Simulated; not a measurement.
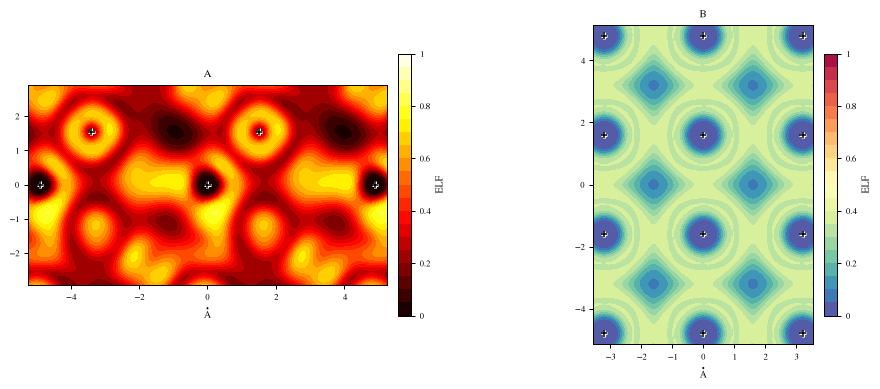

The ELF of 2 systems, each on a plane through atoms (crosses mark nuclei in the plane).

Method: DFT LDA, scalar-relativistic, plane waves, PAW.

System 1: B$_{2}$Ru, the (111) plane of the conventional cell. Space group Pmmn; computed without spin polarisation.

```
CELL_PARAMETERS angstrom
2.83292 0.00000 0.00000
0.00000 4.59519 0.00000
0.00000 0.00000 3.99952
ATOMIC_POSITIONS crystal
B 0.00000 0.80400 0.36286
B 0.00000 0.19600 0.36286
B 0.50000 0.30400 0.63714
B 0.50000 0.69600 0.63714
Ru 0.00000 0.00000 0.84891
Ru 0.50000 0.50000 0.15109
```

System 2: Sn, the (001) plane of the conventional cell. Space group I4/mmm.

```
Sn
1.0
     3.19915    0.00000    0.00000
     0.00000    3.19915    0.00000
     0.00000    0.00000    5.05117
Sn
2
Direct
  0.00000 0.00000 0.00000
  0.50000 0.50000 0.50000
```

Match each panel to its system.

Panel A is system 1, B$_{2}$Ru: the plane holds B and Ru. B–Ru (2.16 Å): the ELF peaks at about 0.70 in the valence shell of B, 0.7 Å from its nucleus, and is about 0.35 at the midpoint. Panel B is system 2, Sn: the plane holds Sn. Sn–Sn (3.20 Å): the ELF is about 0.35 at the midpoint.

Timing: of two timed runs behind this (LDA cell relaxation), the shorter needed 34 s of wall time and the longer 81 s, on 1 to 2 threads of Arm Neoverse V1 or Intel Xeon Platinum 8259CL (Skylake/Cascade Lake). The hosts were shared, and the program was a development build.
